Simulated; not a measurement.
# AlNi: a changed input and its effect

System: AlNi (2 atoms in the cell).
Method of run A: DFT r2SCAN, scalar-relativistic, plane waves, PAW, spin-polarised.

The structure derives from a Materials Project entry. Text and figures count atoms from 1; the logs count them from 0 in places.

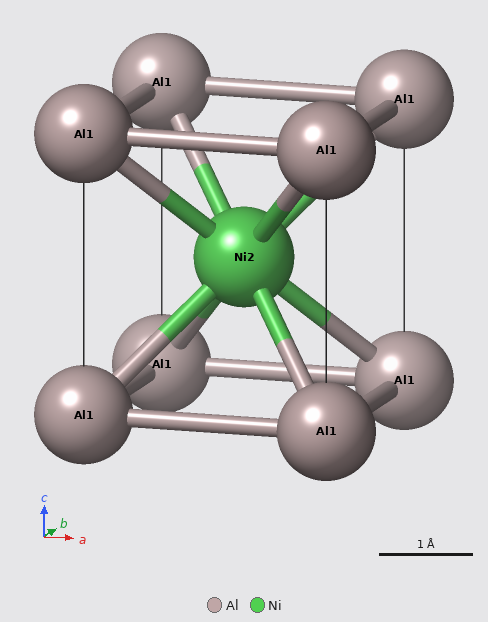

**Figure 1.** The input geometry (ball-and-stick view of the cell of the calculation, seen slightly off an axis; atoms are numbered from 1 in the order of the input). An atom can appear more than once, as a periodic image. Near neighbours in the periodic cell (some may lie outside the picture): Al has 4 Al at 2.75 Å and 8 Ni at 2.48 to 2.49 Å; Ni has 8 Al at 2.48 to 2.49 Å and 4 Ni at 2.75 Å.

## The input, run A
```yaml
crystal:
  lattice:
    - [1.938694, -1.95319015, 0.0]
    - [1.938694, 1.95319015, 0.0]
    - [0.0, 0.0, 3.0994300413]
  atoms:
    - { symbol: Al, position: [0.0, 0.0, 0.0] }
    - { symbol: Ni, position: [0.5, 0.5, 0.5], spin: 2.0 }
basis:
  ecutwfc: 500
kpoints:
  mp_grid: { grid: [6, 6, 6] }
hamiltonian:
  xc: r2scan
scf:
  occupations: { method: gaussian, width: 0.1 }
output:
  forces: true
  stress: true
  eigenvalues: true
  populations: true
magnetization:
  spin_polarized: true
```

Command:
```bash
dft run input.yaml --threads 1 --pin off --max-ram 2560MiB --backend cpu --events-out ev --progress --plain --runs-dir out
```

Hardware: 1 thread of Intel Xeon @ 2.50GHz (Skylake/Cascade Lake), 189 GiB of memory available, shared host.

## Output, shortened to warnings, some set-up lines, iterations and results (run A)
```
WARN: the starting moments were not kept: the SCF closed with an absolute magnetisation of 1.7e-6 μB, where they sum to 2 μB in size (1 site). That is at most 0.1 of that sum. Measured as dr2_m measures the in/out step, that magnetisation stands 1.2e-12 eV from none, at or under the dr2_threshold of 1.0e-7 eV: it is no larger than a step whose dr2_m would equal this threshold. The system may hold …
Basis set: ecut = 500 eV, 587 PW (Γ), exchange–correlation on 96×96×96 points (64 copies of the dense FFT grid, shifted against one another)
Symmetry: 8 space group operations
k-points: 52 of 216
Initial density: superposition of atomic densities (chi_scale 0.1, normalization cell)
[...]
SCF iter   1: F=—  HF=-6384.571252 eV  |F-HF|=—  |Δ(HF+E_count)|=         —  Δρ=9.39e-2 (↑9.39e-2 ↓5.27e-2)  dr2=6.81e-1  dr2_τ=1.98e-2  dr2_m=9.90e-1  M=0.917 μB ∫|m|=1.363 …
SCF iter   2: F=—  HF=-6384.824687 eV  |F-HF|=—  |Δ(HF+E_count)|=   2.53e-1  Δρ=6.76e-2 (↑3.53e-2 ↓6.76e-2)  dr2=3.52e-1  dr2_τ=4.21e-3  dr2_m=5.19e-1  M=0.736 μB ∫|m|=1.169 …
SCF iter   3: F=—  HF=-6385.456558 eV  |F-HF|=—  |Δ(HF+E_count)|=   6.32e-1  Δρ=3.82e-2 (↑2.41e-2 ↓3.82e-2)  dr2=1.24e-1  dr2_τ=1.15e-3  dr2_m=1.85e-1  M=0.724 μB ∫|m|=1.094 …
SCF iter   4: F=—  HF=-6386.518802 eV  |F-HF|=—  |Δ(HF+E_count)|=         —  Δρ=5.22e-2 (↑2.42e-2 ↓5.22e-2)  dr2=1.62e-1  dr2_τ=1.38e-3  dr2_m=3.08e-1  M=0.387 μB ∫|m|=0.606 …
SCF iter   5: F=—  HF=-6386.546345 eV  |F-HF|=—  |Δ(HF+E_count)|=   2.75e-2  Δρ=1.71e-2 (↑1.71e-2 ↓1.49e-2)  dr2=5.46e-3  dr2_τ=3.89e-4  dr2_m=5.16e-2  M=0.365 μB ∫|m|=0.532 …
[... 12 lines ...]
SCF iter  18: F=—  HF=-6387.017222 eV  |F-HF|=—  |Δ(HF+E_count)|=   5.85e-8  Δρ=5.16e-6 (↑5.16e-6 ↓1.85e-6)  dr2=6.08e-9  dr2_τ=1.87e-11  dr2_m=9.14e-10  M=0.000 μB …
SCF iter  19: F=—  HF=-6387.017222 eV  |F-HF|=—  |Δ(HF+E_count)|=   2.41e-8  Δρ=2.02e-6 (↑2.02e-6 ↓1.33e-6)  dr2=1.79e-9  dr2_τ=3.30e-12  dr2_m=6.42e-11  M=0.000 μB …
SCF iter  20: F=—  HF=-6387.017222 eV  |F-HF|=—  |Δ(HF+E_count)|=   1.06e-8  Δρ=1.86e-6 (↑1.22e-6 ↓1.86e-6)  dr2=1.75e-9  dr2_τ=2.00e-12  dr2_m=3.17e-11  M=0.000 μB …
SCF iter  21: F=-6387.017222 eV  HF=-6387.017222 eV  |F-HF|=3.02e-10  |Δ(HF+E_count)|=  4.35e-10  Δρ=6.84e-7 (↑6.84e-7 ↓6.64e-7)  dr2=3.37e-10  dr2_τ=4.13e-13  dr2_m=4.30e-12 …
SCF 1 converged in 21 iterations: F = -6387.017222 eV  dr2 = 3.37e-10
at 1 of the mixer's solves, the last at iteration 8, it left a direction of its history that read negative out of its fit and stepped the other way along it
WARN: the starting moments were not kept: the SCF closed with an absolute magnetisation of 1.7e-6 μB, where they sum to 2 μB in size (1 site). That is at most 0.1 of that sum. Measured as dr2_m measures the in/out step, that magnetisation stands 1.2e-12 eV from none, at or under the dr2_threshold …
this state was not tested for a lower state beside it, because the mixer in use, unlike msr1, does not test its closes by its own steps (another_mixer; see scf.mixing.algorithm and scf.lower_state_search)
SCF converged after 21 iterations
Magnetization: -0.0000 μB (10.5000 up, 10.5000 down)
Absolute magnetization: 0.0000 μB (∫|ρ↑−ρ↓|, with the PAW one-centre terms)
Spin contamination: 0.0000 ħ² per cell (⟨S²⟩ above its minimum at these occupations)
Per-site moments (μB) at R_I (Å): [(-3.5833760250347056e-7, 1.0238106297805967), (3.324546674655296e-7, 1.0238106297805967)]
Free energy (F): -6387.017222 eV
Harris-Foulkes:  -6387.017222 eV  (|F-HF|=3.02e-10)
Internal energy: -6387.013144 eV  (E = F + TS)
E sigma→0 (E₀):  -6387.015183 eV
Entropy (-TS):   -0.004078 eV (-2.039 meV/atom)
Fermi energy:    14.325286 eV
[...]
```

For run B the input was changed thus:
```diff
-    - { symbol: Ni, position: [0.5, 0.5, 0.5], spin: 2.0 }
+    - { symbol: Ni, position: [0.5, 0.5, 0.5] }
-  mp_grid: { grid: [6, 6, 6] }
+  mp_grid: { grid: [16, 16, 14] }
-magnetization:
-  spin_polarized: true
```

What does this change do to the results?

With the same functional and potentials, run B lies 4.0 meV per atom higher (other lines of the input change too). The SCF takes 8 iterations against 21. The irreducible k-points go from 52 to 584. On the same kind of shared host run B took about 2.2 times as long. The two runs start from different initial densities, which also moves the count.

## Output, shortened to warnings, some set-up lines, iterations and results (run B)
```
Basis set: ecut = 500 eV, 587 PW (Γ), exchange–correlation on 96×96×96 points (64 copies of the dense FFT grid, shifted against one another)
Symmetry: 8 space group operations
k-points: 584 of 3584
Initial density: superposition of atomic densities (neutral atoms: chi_scale 0, normalization atom), corrected by the library's trained network
[...]
SCF iter   1: F=—  HF=-6386.956875 eV  |F-HF|=—  |Δ(HF+E_count)|=         —  Δρ=2.61e-2  dr2=1.24e-1  dr2_τ=5.86e-2  ethr=1.77e-3  ⟨swp⟩=4.9  Hψ=40418  notcnv=0
SCF iter   2: F=—  HF=-6387.020069 eV  |F-HF|=—  |Δ(HF+E_count)|=   6.32e-2  Δρ=1.92e-2  dr2=4.30e-2  dr2_τ=7.49e-4  ethr=5.92e-4  ⟨swp⟩=3.3  Hψ=21798  notcnv=0  defer=205
SCF iter   3: F=—  HF=-6387.010003 eV  |F-HF|=—  |Δ(HF+E_count)|=   1.01e-2  Δρ=5.39e-3  dr2=5.47e-3  dr2_τ=2.13e-5  ethr=2.05e-4  ⟨swp⟩=2.1  Hψ=14241  notcnv=0  defer=205
SCF iter   4: F=—  HF=-6387.009116 eV  |F-HF|=—  |Δ(HF+E_count)|=   8.86e-4  Δρ=1.10e-3  dr2=1.19e-4  dr2_τ=4.28e-6  ethr=2.61e-5  ⟨swp⟩=1.2  Hψ=9128  notcnv=0  defer=205
SCF iter   5: F=—  HF=-6387.009168 eV  |F-HF|=—  |Δ(HF+E_count)|=   5.15e-5  Δρ=1.16e-3  dr2=2.02e-4  dr2_τ=9.47e-7  ethr=5.68e-7  ⟨swp⟩=2.1  Hψ=13455  notcnv=0  defer=205
SCF iter   6: F=—  HF=-6387.009158 eV  |F-HF|=—  |Δ(HF+E_count)|=   1.00e-5  Δρ=1.78e-4  dr2=3.49e-6  dr2_τ=5.62e-8  ethr=5.68e-7  ⟨swp⟩=2.1  Hψ=11254  notcnv=0  defer=205
SCF iter   7: F=—  HF=-6387.009148 eV  |F-HF|=—  |Δ(HF+E_count)|=   9.93e-6  Δρ=8.30e-5  dr2=8.17e-7  dr2_τ=1.42e-8  ethr=1.66e-8  ⟨swp⟩=1.6  Hψ=9671  notcnv=0  defer=205
SCF iter   8: F=-6387.009148 eV  HF=-6387.009148 eV  |F-HF|=1.55e-8  |Δ(HF+E_count)|=   2.39e-8  Δρ=1.69e-5  dr2=3.29e-8  dr2_τ=7.63e-10  ethr=4.76e-10  ⟨swp⟩=5.4  Hψ=37566  …
SCF 1 converged in 8 iterations: F = -6387.009148 eV  dr2 = 3.29e-8
SCF converged after 8 iterations
Free energy (F): -6387.009148 eV
Harris-Foulkes:  -6387.009148 eV  (|F-HF|=1.55e-8)
Internal energy: -6387.004473 eV  (E = F + TS)
E sigma→0 (E₀):  -6387.006810 eV
Entropy (-TS):   -0.004675 eV (-2.338 meV/atom)
Fermi energy:    14.181020 eV
--- Per-component energies (eV) ---
  E_band       = -355.969305
  E_kinetic    = 311.551039
  E_local      = -4444.347352  (includes V_loc(G=0)·N_el)
  E_nonlocal   = 651.826186
  E_hartree    = 1918.034236
  E_xc         = -117.402253
  E_vxc        = -151.398895  (∫ρ·V_xc dr)
  E_paw        = -2120.586574  (= ΣΔE_a)
  E_vpaw       = -570.087644  (= ΣTr[D̂ρ^β])
  E_aug_tail   = 0.000226  (compensation charges beyond the density's cutoff)
  E_vtau       = 10.433023  (kinetic-family band-sum trace: ∫τ·v_τ [+ j·A + Jᵃ·Aᵃ] dr)
  E_ewald      = -2585.719804
  E_core_change = -0.360177  (= ΣΔE_core)
  E_smearing   = -0.004675  (= −TS)
  E_closure    = -0.000000  (closes the sum)
  Σ components = -6387.009148   (vs F -6387.009148, Δ=0.00e0)
--- Forces (eV/Å), atoms counted from 1 ---
  atom   1  Al    -0.00000000     0.00000000     0.00000000
  atom   2  Ni     0.00000000    -0.00000000     0.00000000
  max |Σ_I F_I| component: 2.64e-29 eV/Å
--- Stress (GPa, compression-positive) ---
        3.704463      -0.000000      -0.000000
       -0.000000       2.045810       0.000000
       -0.000000       0.000000      -4.062933
  P = ⅓ Tr σ = 0.5624 GPa (5.624 kbar)
--- Löwdin populations: 2 sites ---
  site symbol       q [e]
     0     Al      3.2905
     1     Ni     17.5236
  spilling = 0.008855 (of n_electrons = 21.000000)
```

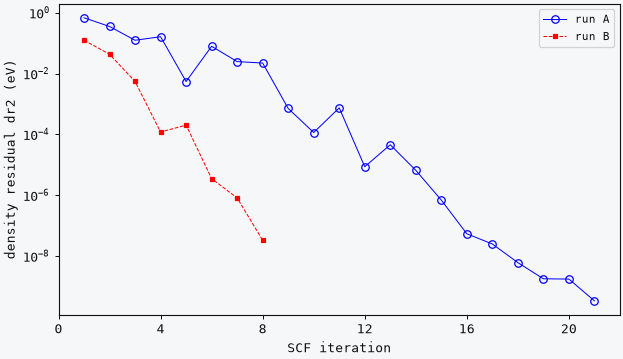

**Figure 2.** Convergence of the two runs: density residual dr2 against the SCF iteration. Run A takes 21 iterations in all, and run B takes 8.

## The two runs side by side

| quantity | run A | run B |
| --- | --- | --- |
| outcome | converged | converged |
| free energy per atom (eV) | −3193.5086 | −3193.5046 |
| energy per atom, smearing taken to zero (eV) | −3193.5076 | −3193.5034 |
| gap on the mesh (eV) | 0.00 | 0.00 |
| net moment of the cell (μB) | 0.00 | – |
| absolute moment of the cell (μB) | 0.00 | – |
| pressure (GPa) | 0.49 | 0.56 |
| largest force (eV/Å) | 0.000 | 0.000 |
| SCF iterations | 21 | 8 |
| irreducible k-points | 52 | 584 |
| plane waves at Γ | 587 | 587 |
| wall time (shared host) | 28 s | 64 s |

For run A: The electronic state found may not be the lowest one. Warnings: starting moments were lost or changed; no lower state was ruled out. For run B: The run has no spin polarisation, so a magnetic state may lie lower.
